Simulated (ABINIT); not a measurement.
**Optical-spectrum calculation, with input and output: MnSe (part 2 of 2)**

MnSe (F-43m, 2 atoms in the cell); Kohn-Sham DFT of a periodic cell, LDA, PseudoDojo NC SR LDA v0.4.1 standard, spin-polarised (ABINIT 10.8.3); cutoff 1251.72 eV, 6×6×6 k-mesh, fermi-dirac of 0.05 eV, collinear spins. The structure derives from an entry of the Crystallography Open Database.

Geometry of the input (Å; fractional positions):
```
0.0000  2.9100  2.9100
2.9100  0.0000  2.9100
2.9100  2.9100  0.0000
Se 0.7500  0.7500  0.7500
Mn 0.0000  0.0000  0.0000
```

**Output, continued**
```
 ------------------------------------------------------------------------------------------------------------
 Radius=ratsph(iatom), smearing ratsm=  0.0000. Diff(up-dn)=approximate z local magnetic moment.
    Atom    Radius    up_density   dn_density  Total(up+dn)  Diff(up-dn)
    1 Se   2.00000     6.673248     6.597687     13.270935     0.075560
    2 Mn   2.00000     8.392964     4.402055     12.795019     3.990910
 ------------------------------------------------------------------------------------------------------------
  Sum:                15.066212    10.999742     26.065954     4.066470
 Total magnetization (from the atomic spheres):                4.066470
 Total magnetization (exact up - dn):                          4.797296

================================================================================

 ----iterations are completed or convergence reached----

 Mean square residual over all n,k,spin=   11.411E-08; max=  36.327E-06
 reduced coordinates (array xred) for    2 atoms
       0.750000000000      0.750000000000      0.750000000000
       0.000000000000      0.000000000000      0.000000000000
 rms dE/dt=  1.6829E-29; max dE/dt=  1.6829E-29; dE/dt below (all hartree)
    1      -0.000000000000      0.000000000000      0.000000000000
    2       0.000000000000      0.000000000000     -0.000000000000

 cartesian coordinates (angstrom) at end:
    1      4.36499999710266     4.36499999710266     4.36499999710266
    2      0.00000000000000     0.00000000000000     0.00000000000000

 cartesian forces (hartree/bohr) at end:
    1     -0.00000000000000     0.00000000000000     0.00000000000000
    2      0.00000000000000     0.00000000000000    -0.00000000000000
 frms,max,avg= 2.4987434E-30 3.0603232E-30   0.000E+00  0.000E+00  0.000E+00 h/b

 cartesian forces (eV/Angstrom) at end:
    1     -0.00000000000000     0.00000000000000     0.00000000000000
    2      0.00000000000000     0.00000000000000    -0.00000000000000
 frms,max,avg= 1.2849055E-28 1.5736815E-28   0.000E+00  0.000E+00  0.000E+00 e/A
 length scales=  7.776906075500  7.776906075500  7.776906075500 bohr
              =  4.115361463696  4.115361463696  4.115361463696 angstroms
 Fermi (or HOMO) energy (hartree) =   0.16270   Average Vxc (hartree)=  -0.36731
 Magnetization (Bohr magneton)=  4.79729626E+00
 Total spin up =  1.78986481E+01   Total spin down =  1.31013519E+01
 Eigenvalues (hartree) for nkpt=  28  k points, SPIN UP:
 kpt#   1, nband= 21, wtk=  0.02778, kpt= -0.0833 -0.1667  0.0000 (reduced coord)
  -2.81080   -1.68002   -1.68002   -1.68002   -1.59628   -1.59627   -1.59627   -1.59608
  -1.59608   -0.34329   -0.01044    0.00017    0.00033    0.04977    0.05198    0.13620
   0.16475    0.16785    0.23927    0.35109    0.38729
      occupation numbers for kpt#   1
   1.00000    1.00000    1.00000    1.00000    1.00000    1.00000    1.00000    1.00000
   1.00000    1.00000    1.00000    1.00000    1.00000    1.00000    1.00000    1.00000
   0.24738    0.05742    0.00000    0.00000    0.00000
 prteigrs : prtvol=0 or 1, do not print more k-points.

 Eigenvalues (hartree) for nkpt=  28  k points, SPIN DOWN:
 kpt#   1, nband= 21, wtk=  0.02778, kpt= -0.0833 -0.1667  0.0000 (reduced coord)
  -2.66307   -1.59539   -1.59539   -1.59538   -1.59505   -1.59505   -1.52627   -1.52624
  -1.52624   -0.33361    0.03829    0.05811    0.05846    0.18301    0.18847    0.23113
   0.25657    0.25725    0.27731    0.38446    0.41875
      occupation numbers for kpt#   1
   1.00000    1.00000    1.00000    1.00000    1.00000    1.00000    1.00000    1.00000
   1.00000    1.00000    1.00000    1.00000    1.00000    0.00002    0.00000    0.00000
   0.00000    0.00000    0.00000    0.00000    0.00000
 prteigrs : prtvol=0 or 1, do not print more k-points.

--- !EnergyTerms
iteration_state     : {dtset: 1, }
comment             : Components of total free energy in Hartree
kinetic             :  1.26859290782557E+02
hartree             :  7.62905901748219E+01
xc                  : -4.20029000193796E+01
Ewald energy        : -1.17757746697517E+02
psp_core            :  4.16767942251355E+00
local_psp           : -2.18830463214493E+02
non_local_psp       : -5.87085944810933E+01
internal            : -2.29982144032591E+02
'-kT*entropy'       : -3.80583109365099E-04
total_energy        : -2.29982524615701E+02
total_energy_eV     : -6.25814330714366E+03
band_energy         : -3.11825508304859E+01
...

 Cartesian components of stress tensor (hartree/bohr^3)
  sigma(1 1)=  1.05509276E-04  sigma(3 2)=  0.00000000E+00
  sigma(2 2)=  1.05509276E-04  sigma(3 1)=  0.00000000E+00
  sigma(3 3)=  1.05509276E-04  sigma(2 1)=  0.00000000E+00

-Cartesian components of stress tensor (GPa)         [Pressure= -3.1042E+00 GPa]
- sigma(1 1)=  3.10419008E+00  sigma(3 2)=  0.00000000E+00
- sigma(2 2)=  3.10419008E+00  sigma(3 1)=  0.00000000E+00
- sigma(3 3)=  3.10419008E+00  sigma(2 1)=  0.00000000E+00

================================================================================
== DATASET  2 ==================================================================

--- !DatasetInfo
iteration_state: {dtset: 2, }
dimensions: {natom: 2, nkpt: 28, mband: 32, nsppol: 2, nspinor: 1, nspden: 2, mpw: 4975, }
cutoff_energies: {ecut:  46.0, pawecutdg:  -1.0, }
electrons: {nelect:   3.10000000E+01, charge:   0.00000000E+00, occopt:   3.00000000E+00, tsmear:   1.83747000E-03, }
meta: {optdriver: 0, ionmov: 0, optcell: 0, iscf: -3, paral_kgb: 0, }
...

 mkfilename : getden/=0, take file _DEN from output of DATASET   1.

 Exchange-correlation functional for the present dataset will be:
  LDA: Perdew-Wang 92 LSD fit to Ceperley-Alder data - ixc=7
  J.P.Perdew and Y.Wang, PRB 45, 13244 (1992)

 Real(R)+Recip(G) space primitive vectors, cartesian coordinates (Bohr,Bohr^-1):
 R(1)=  0.0000000  5.4991030  5.4991030  G(1)= -0.0909239  0.0909239  0.0909239
 R(2)=  5.4991030  0.0000000  5.4991030  G(2)=  0.0909239 -0.0909239  0.0909239
 R(3)=  5.4991030  5.4991030  0.0000000  G(3)=  0.0909239  0.0909239 -0.0909239
 Unit cell volume ucvol=  3.3258723E+02 bohr^3
 Angles (23,13,12)=  6.00000000E+01  6.00000000E+01  6.00000000E+01 degrees

 getcut: wavevector=  0.0000  0.0000  0.0000  ngfft=  48  48  48
         ecut(hartree)=     46.000   => boxcut(ratio)=   2.02158
--------------------------------------------------------------------------------

================================================================================

--- !BeginCycle
iteration_state: {dtset: 2, }
solver: {iscf: -3, nstep: 120, nline: 4, wfoptalg: 0, }
tolerances: {tolwfr: 1.00E-12, }
...

     iter   Etot(hartree)      deltaE(h)  residm     vres2   difmagsph maxmagsph

 SPIN UP channel
 Non-SCF case, kpt    1 ( -0.08333 -0.16667  0.00000), residuals and eigenvalues=
  4.75E-13  2.86E-13  5.58E-13  5.88E-13  7.39E-13  9.93E-13  9.49E-13  6.88E-13
  8.58E-13  1.80E-13  4.83E-13  4.13E-13  8.07E-13  8.90E-13  2.18E-13  7.48E-13
  8.39E-13  5.21E-13  4.20E-13  2.20E-13  2.11E-13  4.68E-13  3.28E-13  5.72E-13
  2.91E-13  2.62E-13  4.06E-13  2.18E-13  6.32E-13  1.60E-07  7.81E-07  1.17E-03
 -2.8108E+00 -1.6800E+00 -1.6800E+00 -1.6800E+00 -1.5963E+00 -1.5963E+00
 -1.5963E+00 -1.5961E+00 -1.5961E+00 -3.4329E-01 -1.0443E-02  1.7366E-04
  3.3019E-04  4.9766E-02  5.1977E-02  1.3620E-01  1.6475E-01  1.6785E-01
  2.3927E-01  3.5109E-01  3.8713E-01  3.8989E-01  4.8519E-01  5.4842E-01
  5.7247E-01  6.1108E-01  6.3494E-01  6.6486E-01  7.7273E-01  9.1883E-01
  9.1922E-01  9.9669E-01
 prteigrs : prtvol=0 or 1, do not print more k-points.

 SPIN DOWN channel
 Non-SCF case, kpt    1 ( -0.08333 -0.16667  0.00000), residuals and eigenvalues=
  4.41E-13  8.37E-13  5.96E-13  2.30E-13  2.30E-13  4.47E-13  5.17E-13  2.50E-13
  4.07E-13  6.18E-13  5.58E-13  5.65E-13  5.81E-13  9.16E-13  7.47E-13  5.28E-13
  4.30E-13  4.52E-13  8.69E-13  4.00E-13  3.39E-13  2.22E-13  4.65E-13  5.24E-13
  4.38E-13  5.54E-13  6.05E-13  5.41E-13  7.83E-13  9.62E-08  8.72E-07  8.20E-04
 -2.6631E+00 -1.5954E+00 -1.5954E+00 -1.5954E+00 -1.5950E+00 -1.5950E+00
 -1.5263E+00 -1.5262E+00 -1.5262E+00 -3.3361E-01  3.8287E-02  5.8112E-02
  5.8457E-02  1.8301E-01  1.8847E-01  2.3113E-01  2.5657E-01  2.5725E-01
  2.7731E-01  3.8446E-01  4.1864E-01  4.2223E-01  5.1924E-01  5.8149E-01
  5.9981E-01  6.4409E-01  6.6276E-01  6.9253E-01  7.9765E-01  9.4378E-01
  9.4575E-01  1.0206E+00
 prteigrs : prtvol=0 or 1, do not print more k-points.

--- !ResultsGS
iteration_state: {dtset: 2, }
comment   : Summary of ground state results
lattice_vectors:
- [  0.0000000,   5.4991030,   5.4991030, ]
- [  5.4991030,   0.0000000,   5.4991030, ]
- [  5.4991030,   5.4991030,   0.0000000, ]
lattice_lengths: [   7.77691,    7.77691,    7.77691, ]
lattice_angles: [ 60.000,  60.000,  60.000, ] # degrees, (23, 13, 12)
lattice_volume:   3.3258723E+02
convergence: {deltae:  0.000E+00, res2:  0.000E+00, residm:  9.993E-13, diffor:  0.000E+00, }
etotal    :  -2.29982525E+02
entropy   :   0.00000000E+00
fermie    :   1.62704887E-01
cartesian_stress_tensor: null
pressure_GPa: null
xred      :
- [  7.5000E-01,   7.5000E-01,   7.5000E-01, Se]
- [  0.0000E+00,   0.0000E+00,   0.0000E+00, Mn]
cartesian_forces: null
force_length_stats: {min: null, max: null, mean: null, }
...

 Integrated electronic and magnetization densities in atomic spheres:
 ------------------------------------------------------------------------------------------------------------
 Radius=ratsph(iatom), smearing ratsm=  0.0000. Diff(up-dn)=approximate z local magnetic moment.
    Atom    Radius    up_density   dn_density  Total(up+dn)  Diff(up-dn)
    1 Se   2.00000     6.673248     6.597687     13.270935     0.075560
    2 Mn   2.00000     8.392964     4.402055     12.795019     3.990910
 ------------------------------------------------------------------------------------------------------------
  Sum:                15.066212    10.999742     26.065954     4.066470
 Total magnetization (from the atomic spheres):                4.066470
 Total magnetization (exact up - dn):                          4.797296

================================================================================

 ----iterations are completed or convergence reached----

 Mean square residual over all n,k,spin=   52.008E-14; max=  99.927E-14
 reduced coordinates (array xred) for    2 atoms
       0.750000000000      0.750000000000      0.750000000000
       0.000000000000      0.000000000000      0.000000000000

 cartesian coordinates (angstrom) at end:
    1      4.36499999710266     4.36499999710266     4.36499999710266
    2      0.00000000000000     0.00000000000000     0.00000000000000
 length scales=  7.776906075500  7.776906075500  7.776906075500 bohr
              =  4.115361463696  4.115361463696  4.115361463696 angstroms
 Eigenvalues (hartree) for nkpt=  28  k points, SPIN UP:
 kpt#   1, nband= 32, wtk=  0.02778, kpt= -0.0833 -0.1667  0.0000 (reduced coord)
  -2.81080   -1.68002   -1.68002   -1.68002   -1.59628   -1.59627   -1.59627   -1.59608
  -1.59608   -0.34329   -0.01044    0.00017    0.00033    0.04977    0.05198    0.13620
   0.16475    0.16785    0.23927    0.35109    0.38713    0.38989    0.48519    0.54842
   0.57247    0.61108    0.63494    0.66486    0.77273    0.91883    0.91922    0.99669
      occupation numbers for kpt#   1
   1.00000    1.00000    1.00000    1.00000    1.00000    1.00000    1.00000    1.00000
   1.00000    1.00000    1.00000    1.00000    1.00000    1.00000    1.00000    1.00000
   0.24738    0.05742    0.00000    0.00000    0.00000    0.00000    0.00000    0.00000
   0.00000    0.00000    0.00000    0.00000    0.00000    0.00000    0.00000    0.00000
 prteigrs : prtvol=0 or 1, do not print more k-points.

 Eigenvalues (hartree) for nkpt=  28  k points, SPIN DOWN:
 kpt#   1, nband= 32, wtk=  0.02778, kpt= -0.0833 -0.1667  0.0000 (reduced coord)
  -2.66307   -1.59539   -1.59539   -1.59538   -1.59505   -1.59505   -1.52627   -1.52624
  -1.52624   -0.33361    0.03829    0.05811    0.05846    0.18301    0.18847    0.23113
   0.25657    0.25725    0.27731    0.38446    0.41864    0.42223    0.51924    0.58149
   0.59981    0.64409    0.66276    0.69253    0.79765    0.94378    0.94575    1.02065
      occupation numbers for kpt#   1
   1.00000    1.00000    1.00000    1.00000    1.00000    1.00000    1.00000    1.00000
   1.00000    1.00000    1.00000    1.00000    1.00000    0.00002    0.00000    0.00000
   0.00000    0.00000    0.00000    0.00000    0.00000    0.00000    0.00000    0.00000
   0.00000    0.00000    0.00000    0.00000    0.00000    0.00000    0.00000    0.00000
 prteigrs : prtvol=0 or 1, do not print more k-points.

--- !EnergyTerms
iteration_state     : {dtset: 2, }
comment             : Components of total free energy in Hartree
kinetic             :  1.26859291336983E+02
hartree             :  7.62905901748219E+01
xc                  : -4.20029000193796E+01
Ewald energy        : -1.17757746697517E+02
psp_core            :  4.16767942251355E+00
local_psp           : -2.18830463214493E+02
non_local_psp       : -5.87085948795031E+01
internal            : -2.29982143876575E+02
'-kT*entropy'       : -3.80583102451358E-04
total_energy        : -2.29982524459677E+02
...

--- !EnergyTermsDC
iteration_state     : {dtset: 2, }
comment             : '"Double-counting" decomposition of free energy'
band_energy         : -3.11825508598418E+01
Ewald energy        : -1.17757746697517E+02
psp_core            :  4.16767942251355E+00
xc_dc               : -8.52095258977537E+01
internal            : -2.29982144032599E+02
'-kT*entropy'       : -3.80583102451358E-04
total_energy_dc     : -2.29982524615702E+02
...

================================================================================
== DATASET  3 ==================================================================

--- !DatasetInfo
iteration_state: {dtset: 3, }
dimensions: {natom: 2, nkpt: 28, mband: 28, nsppol: 2, nspinor: 1, nspden: 2, mpw: 4975, }
cutoff_energies: {ecut:  46.0, pawecutdg:  -1.0, }
electrons: {nelect:   3.10000000E+01, charge:   0.00000000E+00, occopt:   3.00000000E+00, tsmear:   1.83747000E-03, }
meta: {optdriver: 8, wfk_task: 7, }
...

 mkfilename : getwfk/=0, take file _WFK from output of DATASET   2.

 Exchange-correlation functional for the present dataset will be:
  LDA: Perdew-Wang 92 LSD fit to Ceperley-Alder data - ixc=7
  J.P.Perdew and Y.Wang, PRB 45, 13244 (1992)

--------------------------------------------------------------------------------

 Computation of velocity matrix elements (DDK)

 Parameters extracted from the Abinit header:
    ecut:     46.0
    nkpt:    864
    mband:   32
    nsppol:  2
    nspinor: 1
    useylm:  0
    inclvkb: 2
    bmin: 1, bmax: 32
    Computing diagonal and off-diagonal matrix elements
    Between band index bmin: 1, bmax: 32

== END DATASET(S) ==============================================================
================================================================================

 -outvars: echo values of variables after computation  --------
            acell      7.7769060755E+00  7.7769060755E+00  7.7769060755E+00 Bohr
           etotal1    -2.2998252462E+02
           etotal2    -2.2998252462E+02
           etotal3     0.0000000000E+00
            fcart1    -3.0603232155E-30  0.0000000000E+00  3.0603232155E-30
                       3.0603232155E-30  0.0000000000E+00 -3.0603232155E-30
            fcart3     0.0000000000E+00  0.0000000000E+00  0.0000000000E+00
                       0.0000000000E+00  0.0000000000E+00  0.0000000000E+00
            rprim      0.0000000000E+00  7.0710678120E-01  7.0710678120E-01
                       7.0710678120E-01  0.0000000000E+00  7.0710678120E-01
                       7.0710678120E-01  7.0710678120E-01  0.0000000000E+00
           strten1     1.0550927643E-04  1.0550927643E-04  1.0550927643E-04
                       0.0000000000E+00  0.0000000000E+00  0.0000000000E+00
           strten3     0.0000000000E+00  0.0000000000E+00  0.0000000000E+00
                       0.0000000000E+00  0.0000000000E+00  0.0000000000E+00
           xangst      4.3649999971E+00  4.3649999971E+00  4.3649999971E+00
                       0.0000000000E+00  0.0000000000E+00  0.0000000000E+00
             xred      7.5000000000E-01  7.5000000000E-01  7.5000000000E-01
                       0.0000000000E+00  0.0000000000E+00  0.0000000000E+00
 Calculation completed.
```

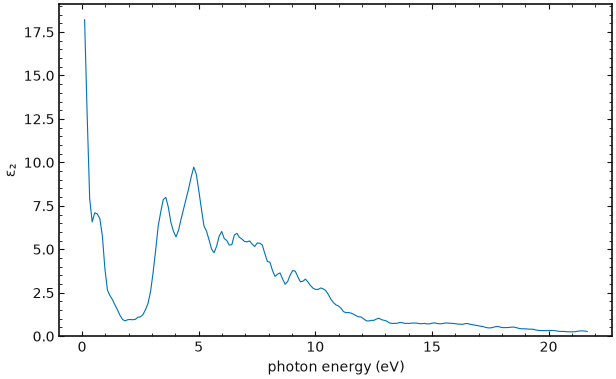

Fig. 1: Imaginary part of the dielectric function (first component that the program prints). The highest peak, 18.2, lies at 0.11 eV.

The ABINIT run behind this (2 atoms in its input) took 13 min on one thread of Arm Neoverse V2. The host was shared, so the time is rough.
